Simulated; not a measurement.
**Single-point calculation, with input and output: Ga$_{4}$N$_{4}$F (part 2 of 4)**

Continued. System: Ga$_{4}$N$_{4}$F (slab, 9 atoms in the cell). Method: DFT PBEsol, scalar-relativistic, plane waves, PAW, spin-polarised; cutoff 420 eV, 9×9×1 k-mesh, Gaussian smearing of 0.05 eV, collinear spins. The structure derives from an entry of the Crystallography Open Database. It belongs to a series of runs on one base structure; here: F lifted by +0.70 A from its best place.

Geometry of the input (Å; fractional positions):
```
3.1826  0.0000  0.0000
-1.5913  2.7562  0.0000
0.0000  0.0000  27.4180
N  0.3333  0.6667  0.3100
Ga 0.6667  0.3333  0.3334
N  0.6667  0.3333  0.4046
Ga 0.3333  0.6667  0.4279
N  0.3333  0.6667  0.5015
Ga 0.6667  0.3333  0.5217
N  0.6667  0.3333  0.5965
Ga 0.3333  0.6667  0.6173
F  0.3333  0.6667  0.7068
```

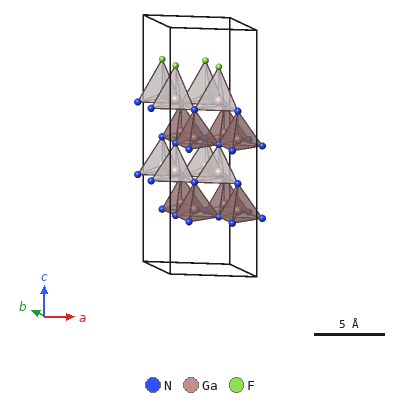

Fig. 1: The structure as given in the input (polyhedral view of the 2 × 2 repeat of the cell, with the vacuum cut short, seen slightly off an axis; polyhedra are completed across the faces of the cell). An atom can appear more than once, as a periodic image.

### What the program printed, continued
```
SCF iter   1: F=—  HF=-17294.002271 eV  |F-HF|=—  |Δ(HF+E_count)|=         —  Δρ=4.79e-2 (↑4.51e-2 ↓4.79e-2)  dr2=2.69e1  dr2_m=2.31e-1  M=0.535 μB ∫|m|=0.607 μB  β_m=0.30  ethr=3.10e-3  p=-0.000 e·Å  D=-3.77e-7 V/Å  ΔV_dip=0.00 eV  dr2_dipole=1.03e0  V_vac-E_F(+/−)=10.29/10.29 eV  ⟨swp⟩=6.9  Hψ=5044  notcnv=0  defer=6
efield: sawtooth ramp at fractional position 0.9884 (placed from the atoms, in the widest stretch of the axis that holds none; the zero of the levels goes with the place), width 0.0400; the density the first Hamiltonian is built on has a dipole p = -0.000 e·Å; the dipole correction subtracts the counter field D = -3.77e-7 V/Å, which shifts the + side's vacuum level by +0.00 eV against the − side's; the planar-averaged density in the ramp window peaks in size at 8.6e-6 e/Å³
preconditioner: auto → LDOS  [metal: Δε(μ)=0.022 eV  Ē_g=15.431 eV  σ=0.050 eV  W_gap=0.23  n_scr=18 (ndim 8)  ℏωp=21.3 eV  f_vac=0.520  D(μ)=14.78/eV (n_scr^D=154)]
spin=Collinear: LDOS preconditioning applied to the charge; magnetization (m = ρ↑ − ρ↓) channel mixes plain (no charge-response kernel on spin).
SCF iter   2: F=—  HF=-17289.118849 eV  |F-HF|=—  |Δ(HF+E_count)|=    4.88e0  Δρ=3.81e-2 (↑2.35e-2 ↓3.81e-2)  dr2=1.35e1  dr2_m=6.70e-1  M=0.096 μB ∫|m|=0.240 μB  β_m=0.30  ethr=3.10e-3  p=-0.018 e·Å  D=-1.39e-2 V/Å  ΔV_dip=0.38 eV  dr2_dipole=4.20e0  V_vac-E_F(+/−)=10.25/9.87 eV  ⟨swp⟩=3.0  Hψ=2615  notcnv=0  defer=68  κ⁻¹=1.0e0(r=1)
SCF iter   3: F=—  HF=-17288.586275 eV  |F-HF|=—  |Δ(HF+E_count)|=   5.33e-1  Δρ=3.36e-2 (↑2.01e-2 ↓3.36e-2)  dr2=1.46e1  dr2_m=4.56e-1  M=0.103 μB ∫|m|=0.243 μB  β_m=0.30  ethr=3.10e-3  p=-0.029 e·Å  D=-2.15e-2 V/Å  ΔV_dip=0.59 eV  dr2_dipole=6.30e0  V_vac-E_F(+/−)=10.30/9.71 eV  ⟨swp⟩=2.1  Hψ=1345  notcnv=0  defer=75  κ⁻¹=2.0e-3(r=2)
SCF iter   4: F=—  HF=-17288.501614 eV  |F-HF|=—  |Δ(HF+E_count)|=   8.47e-2  Δρ=4.38e-2 (↑2.52e-2 ↓4.38e-2)  dr2=3.38e1  dr2_m=6.33e-1  M=1.000 μB ∫|m|=1.096 μB  β_m=1.00  ethr=3.10e-3  p=-0.143 e·Å  D=-1.08e-1 V/Å  ΔV_dip=2.95 eV  dr2_dipole=1.83e1  V_vac-E_F(+/−)=10.89/7.94 eV  ⟨swp⟩=2.9  Hψ=1649  notcnv=0  defer=79  κ⁻¹=2.8e-4(r=3)
SCF iter   5: F=—  HF=-17287.159251 eV  |F-HF|=—  |Δ(HF+E_count)|=    1.34e0  Δρ=2.05e-2 (↑1.98e-2 ↓2.05e-2)  dr2=2.32e1  dr2_m=8.23e-4  M=0.961 μB ∫|m|=1.100 μB  β_m=0.30  ethr=3.10e-3  p=-0.114 e·Å  D=-8.61e-2 V/Å  ΔV_dip=2.36 eV  dr2_dipole=1.39e1  V_vac-E_F(+/−)=10.44/8.08 eV  ⟨swp⟩=3.2  Hψ=2258  notcnv=0  defer=72  κ⁻¹=2.7e-4(r=4)
SCF iter   6: F=—  HF=-17286.920485 eV  |F-HF|=—  |Δ(HF+E_count)|=   2.39e-1  Δρ=3.27e-2 (↑1.57e-2 ↓3.27e-2)  dr2=7.63e0  dr2_m=1.19e0  M=0.113 μB ∫|m|=0.313 μB  β_m=0.30  ethr=3.10e-3  p=-0.079 e·Å  D=-5.92e-2 V/Å  ΔV_dip=1.62 eV  dr2_dipole=5.08e0  V_vac-E_F(+/−)=10.04/8.42 eV  ⟨swp⟩=2.3  Hψ=1478  notcnv=0  defer=80  κ⁻¹=9.8e-5(r=5)
SCF iter   7: F=—  HF=-17287.018532 eV  |F-HF|=—  |Δ(HF+E_count)|=   9.80e-2  Δρ=1.75e-2 (↑8.95e-3 ↓1.75e-2)  dr2=1.95e0  dr2_m=3.49e-1  M=0.370 μB ∫|m|=0.492 μB  β_m=0.30  ethr=3.10e-3  p=-0.098 e·Å  D=-7.37e-2 V/Å  ΔV_dip=2.02 eV  dr2_dipole=1.33e0  V_vac-E_F(+/−)=10.34/8.32 eV  ⟨swp⟩=1.3  Hψ=1346  notcnv=0  defer=69  κ⁻¹=6.2e-5(r=6)
SCF iter   8: F=—  HF=-17287.143832 eV  |F-HF|=—  |Δ(HF+E_count)|=   1.25e-1  Δρ=1.94e-2 (↑8.52e-3 ↓1.94e-2)  dr2=1.11e1  dr2_m=8.86e-2  M=0.802 μB ∫|m|=0.899 μB  β_m=1.00  ethr=2.47e-3  p=-0.131 e·Å  D=-9.89e-2 V/Å  ΔV_dip=2.71 eV  dr2_dipole=6.98e0  V_vac-E_F(+/−)=10.59/7.88 eV  ⟨swp⟩=1.2  Hψ=1147  notcnv=0  defer=70  κ⁻¹=4.9e-5(r=7)
SCF iter   9: F=—  HF=-17287.036682 eV  |F-HF|=—  |Δ(HF+E_count)|=   1.07e-1  Δρ=1.15e-2 (↑1.15e-2 ↓4.89e-3)  dr2=4.22e0  dr2_m=2.71e-2  M=0.724 μB ∫|m|=0.823 μB  β_m=0.30  ethr=2.47e-3  p=-0.123 e·Å  D=-9.25e-2 V/Å  ΔV_dip=2.54 eV  dr2_dipole=2.69e0  V_vac-E_F(+/−)=10.36/7.82 eV  ⟨swp⟩=1.5  Hψ=1379  notcnv=0  defer=64  κ⁻¹=5.7e-6(r=8)
SCF iter  10: F=—  HF=-17287.048124 eV  |F-HF|=—  |Δ(HF+E_count)|=   1.14e-2  Δρ=1.52e-2 (↑9.41e-3 ↓1.52e-2)  dr2=6.31e-1  dr2_m=3.34e-1  M=0.578 μB ∫|m|=0.697 μB  β_m=0.30  ethr=2.47e-3  p=-0.120 e·Å  D=-9.01e-2 V/Å  ΔV_dip=2.47 eV  dr2_dipole=4.11e-1  V_vac-E_F(+/−)=10.27/7.81 eV  ⟨swp⟩=1.5  Hψ=1190  notcnv=0  defer=64  κ⁻¹=4.3e-6(r=8)
SCF iter  11: F=—  HF=-17287.103912 eV  |F-HF|=—  |Δ(HF+E_count)|=   5.58e-2  Δρ=2.07e-2 (↑7.89e-3 ↓2.07e-2)  dr2=2.92e0  dr2_m=4.49e-1  M=0.798 μB ∫|m|=0.912 μB  β_m=0.30  ethr=7.99e-4  p=-0.124 e·Å  D=-9.34e-2 V/Å  ΔV_dip=2.56 eV  dr2_dipole=1.90e0  V_vac-E_F(+/−)=10.34/7.78 eV  ⟨swp⟩=2.0  Hψ=1576  notcnv=0  defer=70  κ⁻¹=6.7e-7(r=8)
SCF iter  12: F=—  HF=-17287.282892 eV  |F-HF|=—  |Δ(HF+E_count)|=   1.79e-1  Δρ=2.83e-2 (↑4.10e-3 ↓2.83e-2)  dr2=1.01e1  dr2_m=5.69e-1  M=0.802 μB ∫|m|=0.939 μB  β_m=0.30  ethr=7.99e-4  p=-0.118 e·Å  D=-8.90e-2 V/Å  ΔV_dip=2.44 eV  dr2_dipole=6.54e0  V_vac-E_F(+/−)=10.17/7.73 eV  ⟨swp⟩=1.2  Hψ=1328  notcnv=0  defer=70  κ⁻¹=1.2e-6(r=8)
SCF iter  13: F=—  HF=-17287.337707 eV  |F-HF|=—  |Δ(HF+E_count)|=   5.48e-2  Δρ=2.46e-2 (↑2.44e-3 ↓2.46e-2)  dr2=9.84e0  dr2_m=3.31e-1  M=0.876 μB ∫|m|=0.988 μB  β_m=0.30  ethr=7.99e-4  p=-0.130 e·Å  D=-9.82e-2 V/Å  ΔV_dip=2.69 eV  dr2_dipole=6.34e0  V_vac-E_F(+/−)=10.23/7.54 eV  ⟨swp⟩=1.6  Hψ=1298  notcnv=0  defer=70  κ⁻¹=1.2e-6(r=8)
SCF iter  14: F=—  HF=-17287.351283 eV  |F-HF|=—  |Δ(HF+E_count)|=   1.36e-2  Δρ=2.17e-2 (↑4.29e-3 ↓2.17e-2)  dr2=9.51e0  dr2_m=2.01e-1  M=0.951 μB ∫|m|=1.046 μB  β_m=0.30  ethr=7.99e-4  p=-0.139 e·Å  D=-1.04e-1 V/Å  ΔV_dip=2.86 eV  dr2_dipole=6.16e0  V_vac-E_F(+/−)=10.31/7.45 eV  ⟨swp⟩=1.6  Hψ=1294  notcnv=0  defer=70  κ⁻¹=2.0e-6(r=8)
SCF iter  15: F=—  HF=-17287.476238 eV  |F-HF|=—  |Δ(HF+E_count)|=   1.25e-1  Δρ=1.99e-2 (↑6.65e-3 ↓1.99e-2)  dr2=9.75e0  dr2_m=1.22e-1  M=0.995 μB ∫|m|=1.076 μB  β_m=1.20  ethr=7.99e-4  p=-0.130 e·Å  D=-9.81e-2 V/Å  ΔV_dip=2.69 eV  dr2_dipole=6.29e0  V_vac-E_F(+/−)=10.10/7.41 eV  ⟨swp⟩=1.3  Hψ=1144  notcnv=0  defer=70
Mixer restart at iter 15: flushing history
spin-set hold released at iteration 15 (site moments' squared step at or under half its running peak, from the soft ceiling on): the magnetisation degrees of freedom join the quasi-Newton model from the next iteration; the mixer history was flushed
SCF iter  16: F=—  HF=-17288.915266 eV  |F-HF|=—  |Δ(HF+E_count)|=    1.44e0  Δρ=4.37e-2 (↑2.05e-2 ↓4.37e-2)  dr2=4.97e1  dr2_m=6.32e-1  M=0.328 μB ∫|m|=0.619 μB  β_m=0.18  ethr=7.99e-4  p=-0.316 e·Å  D=-2.37e-1 V/Å  ΔV_dip=6.51 eV  dr2_dipole=2.91e1  V_vac-E_F(+/−)=10.96/4.45 eV  ⟨swp⟩=5.0  Hψ=2654  notcnv=0  defer=73  recentre
density mixer auto → msr1: a metal under ldos (density of states about μ 0.71 of a free-electron gas's, 18 screened modes)
SCF iter  17: F=—  HF=-17287.256752 eV  |F-HF|=—  |Δ(HF+E_count)|=    1.66e0  Δρ=3.70e-2 (↑4.70e-3 ↓3.70e-2)  dr2=1.98e1  dr2_m=9.22e-1  M=0.914 μB ∫|m|=1.091 μB  β_m=0.12  ethr=7.99e-4  p=-0.202 e·Å  D=-1.52e-1 V/Å  ΔV_dip=4.16 eV  dr2_dipole=1.28e1  V_vac-E_F(+/−)=11.01/6.85 eV  ⟨swp⟩=3.2  Hψ=2222  notcnv=0  defer=69
SCF iter  18: F=—  HF=-17287.261151 eV  |F-HF|=—  |Δ(HF+E_count)|=   4.40e-3  Δρ=1.88e-2 (↑5.86e-3 ↓1.88e-2)  dr2=8.75e0  dr2_m=1.11e-1  M=0.998 μB ∫|m|=1.082 μB  β_m=0.08  ethr=7.99e-4  p=-0.163 e·Å  D=-1.22e-1 V/Å  ΔV_dip=3.35 eV  dr2_dipole=5.62e0  V_vac-E_F(+/−)=10.60/7.25 eV  ⟨swp⟩=2.2  Hψ=1462  notcnv=0  defer=71
SCF iter  19: F=—  HF=-17287.267036 eV  |F-HF|=—  |Δ(HF+E_count)|=   5.89e-3  Δρ=3.66e-2 (↑5.01e-3 ↓3.66e-2)  dr2=1.85e1  dr2_m=9.36e-1  M=1.000 μB ∫|m|=1.170 μB  β_m=0.02  ethr=7.99e-4  p=-0.202 e·Å  D=-1.52e-1 V/Å  ΔV_dip=4.16 eV  dr2_dipole=1.20e1  V_vac-E_F(+/−)=10.97/6.81 eV  ⟨swp⟩=2.0  Hψ=1326  notcnv=0  defer=75
SCF iter  20: F=—  HF=-17287.279076 eV  |F-HF|=—  |Δ(HF+E_count)|=   1.20e-2  Δρ=3.52e-2 (↑2.90e-3 ↓3.52e-2)  dr2=1.87e1  dr2_m=7.88e-1  M=1.000 μB ∫|m|=1.182 μB  β_m=0.04  ethr=7.99e-4  p=-0.200 e·Å  D=-1.50e-1 V/Å  ΔV_dip=4.12 eV  dr2_dipole=1.21e1  V_vac-E_F(+/−)=10.89/6.78 eV  ⟨swp⟩=1.2  Hψ=1209  notcnv=0  defer=68
SCF iter  21: F=—  HF=-17287.209227 eV  |F-HF|=—  |Δ(HF+E_count)|=   6.98e-2  Δρ=1.37e-2 (↑1.35e-3 ↓1.37e-2)  dr2=3.77e0  dr2_m=8.68e-2  M=0.981 μB ∫|m|=1.069 μB  β_m=0.35  ethr=7.99e-4  p=-0.168 e·Å  D=-1.27e-1 V/Å  ΔV_dip=3.48 eV  dr2_dipole=2.44e0  V_vac-E_F(+/−)=10.56/7.09 eV  ⟨swp⟩=2.7  Hψ=1326  notcnv=0  defer=70
SCF iter  22: F=—  HF=-17287.427119 eV  |F-HF|=—  |Δ(HF+E_count)|=   2.18e-1  Δρ=2.40e-2 (↑5.53e-4 ↓2.40e-2)  dr2=1.00e1  dr2_m=3.20e-1  M=0.942 μB ∫|m|=1.069 μB  β_m=0.15  ethr=7.99e-4  p=-0.132 e·Å  D=-9.94e-2 V/Å  ΔV_dip=2.72 eV  dr2_dipole=6.50e0  V_vac-E_F(+/−)=10.00/7.28 eV  ⟨swp⟩=2.5  Hψ=1474  notcnv=0  defer=71  recentre
SCF iter  23: F=—  HF=-17287.367104 eV  |F-HF|=—  |Δ(HF+E_count)|=   6.00e-2  Δρ=2.30e-2 (↑7.79e-4 ↓2.30e-2)  dr2=9.68e0  dr2_m=2.74e-1  M=0.949 μB ∫|m|=1.066 μB  β_m=0.19  ethr=7.99e-4  p=-0.142 e·Å  D=-1.07e-1 V/Å  ΔV_dip=2.92 eV  dr2_dipole=6.27e0  V_vac-E_F(+/−)=10.18/7.26 eV  ⟨swp⟩=1.4  Hψ=1207  notcnv=0  defer=71
SCF iter  24: F=—  HF=-17287.327240 eV  |F-HF|=—  |Δ(HF+E_count)|=   3.99e-2  Δρ=2.29e-2 (↑8.69e-4 ↓2.29e-2)  dr2=9.52e0  dr2_m=2.70e-1  M=0.948 μB ∫|m|=1.068 μB  β_m=0.10  ethr=7.99e-4  p=-0.147 e·Å  D=-1.10e-1 V/Å  ΔV_dip=3.03 eV  dr2_dipole=6.16e0  V_vac-E_F(+/−)=10.27/7.24 eV  ⟨swp⟩=1.5  Hψ=1254  notcnv=0  defer=70
SCF iter  25: F=—  HF=-17287.260150 eV  |F-HF|=—  |Δ(HF+E_count)|=   6.71e-2  Δρ=2.22e-2 (↑4.79e-4 ↓2.22e-2)  dr2=8.76e0  dr2_m=2.61e-1  M=0.950 μB ∫|m|=1.067 μB  β_m=0.05  ethr=7.99e-4  p=-0.156 e·Å  D=-1.18e-1 V/Å  ΔV_dip=3.23 eV  dr2_dipole=5.67e0  V_vac-E_F(+/−)=10.42/7.20 eV  ⟨swp⟩=1.5  Hψ=1240  notcnv=0  defer=61
SCF iter  26: F=—  HF=-17287.331253 eV  |F-HF|=—  |Δ(HF+E_count)|=   7.11e-2  Δρ=2.36e-2 (↑2.70e-4 ↓2.36e-2)  dr2=9.59e0  dr2_m=3.04e-1  M=0.942 μB ∫|m|=1.067 μB  β_m=0.03  ethr=7.99e-4  p=-0.145 e·Å  D=-1.09e-1 V/Å  ΔV_dip=2.99 eV  dr2_dipole=6.21e0  V_vac-E_F(+/−)=10.23/7.24 eV  ⟨swp⟩=1.2  Hψ=1198  notcnv=0  defer=60
SCF iter  27: F=—  HF=-17287.291617 eV  |F-HF|=—  |Δ(HF+E_count)|=   3.96e-2  Δρ=2.33e-2 (↑2.95e-4 ↓2.33e-2)  dr2=9.40e0  dr2_m=2.96e-1  M=0.947 μB ∫|m|=1.070 μB  β_m=0.02  ethr=7.99e-4  p=-0.152 e·Å  D=-1.14e-1 V/Å  ΔV_dip=3.13 eV  dr2_dipole=6.08e0  V_vac-E_F(+/−)=10.34/7.21 eV  ⟨swp⟩=1.2  Hψ=1194  notcnv=0  defer=60
SCF iter  28: F=—  HF=-17287.241682 eV  |F-HF|=—  |Δ(HF+E_count)|=   4.99e-2  Δρ=2.04e-2 (↑3.22e-4 ↓2.04e-2)  dr2=7.36e0  dr2_m=2.28e-1  M=0.951 μB ∫|m|=1.062 μB  β_m=0.00  ethr=7.99e-4  p=-0.158 e·Å  D=-1.19e-1 V/Å  ΔV_dip=3.27 eV  dr2_dipole=4.77e0  V_vac-E_F(+/−)=10.43/7.16 eV  ⟨swp⟩=1.3  Hψ=1223  notcnv=0  defer=60
SCF iter  29: F=—  HF=-17287.207573 eV  |F-HF|=—  |Δ(HF+E_count)|=   3.41e-2  Δρ=1.32e-2 (↑7.60e-4 ↓1.32e-2)  dr2=3.10e0  dr2_m=1.01e-1  M=0.963 μB ∫|m|=1.059 μB  β_m=0.00  ethr=7.99e-4  p=-0.165 e·Å  D=-1.24e-1 V/Å  ΔV_dip=3.39 eV  dr2_dipole=2.03e0  V_vac-E_F(+/−)=10.49/7.09 eV  ⟨swp⟩=1.4  Hψ=1239  notcnv=0  defer=58
SCF iter  30: F=—  HF=-17287.265112 eV  |F-HF|=—  |Δ(HF+E_count)|=   5.75e-2  Δρ=2.80e-2 (↑1.05e-3 ↓2.80e-2)  dr2=1.36e1  dr2_m=4.12e-1  M=1.000 μB ∫|m|=1.163 μB  β_m=0.00  ethr=7.99e-4  p=-0.191 e·Å  D=-1.44e-1 V/Å  ΔV_dip=3.95 eV  dr2_dipole=8.85e0  V_vac-E_F(+/−)=10.75/6.80 eV  ⟨swp⟩=2.2  Hψ=1312  notcnv=0  defer=58  recentre
SCF iter  31: F=—  HF=-17287.191327 eV  |F-HF|=—  |Δ(HF+E_count)|=   7.38e-2  Δρ=4.40e-3 (↑6.15e-4 ↓4.40e-3)  dr2=2.69e-1  dr2_m=1.23e-2  M=0.998 μB ∫|m|=1.094 μB  β_m=0.01  ethr=7.99e-4  p=-0.176 e·Å  D=-1.33e-1 V/Å  ΔV_dip=3.64 eV  dr2_dipole=1.65e-1  V_vac-E_F(+/−)=10.61/6.98 eV  ⟨swp⟩=1.3  Hψ=1313  notcnv=0  defer=60
SCF iter  32: F=—  HF=-17287.191893 eV  |F-HF|=—  |Δ(HF+E_count)|=   5.65e-4  Δρ=5.63e-3 (↑5.13e-4 ↓5.63e-3)  dr2=5.39e-1  dr2_m=1.70e-2  M=0.985 μB ∫|m|=1.075 μB  β_m=0.03  ethr=3.40e-4  p=-0.172 e·Å  D=-1.29e-1 V/Å  ΔV_dip=3.55 eV  dr2_dipole=3.45e-1  V_vac-E_F(+/−)=10.57/7.03 eV  ⟨swp⟩=1.6  Hψ=1359  notcnv=0  defer=67
SCF iter  33: F=—  HF=-17287.209527 eV  |F-HF|=—  |Δ(HF+E_count)|=   1.76e-2  Δρ=1.43e-2 (↑3.45e-4 ↓1.43e-2)  dr2=3.65e0  dr2_m=1.09e-1  M=0.964 μB ∫|m|=1.060 μB  β_m=0.02  ethr=3.40e-4  p=-0.165 e·Å  D=-1.24e-1 V/Å  ΔV_dip=3.41 eV  dr2_dipole=2.37e0  V_vac-E_F(+/−)=10.51/7.10 eV  ⟨swp⟩=1.2  Hψ=1116  notcnv=0  defer=67  recentre
```

The PBEsol single point behind this (9 atoms in its input) needed 28 s of wall time on 4 threads of Arm Neoverse V1, with a peak memory of 0.74 GiB. The command was `dft run input.yaml --threads 4 --pin off --max-ram 10240MiB --backend cpu --events-out ev --progress --plain --runs-dir out`. The host was shared, so the time is rough. The program was a development build.
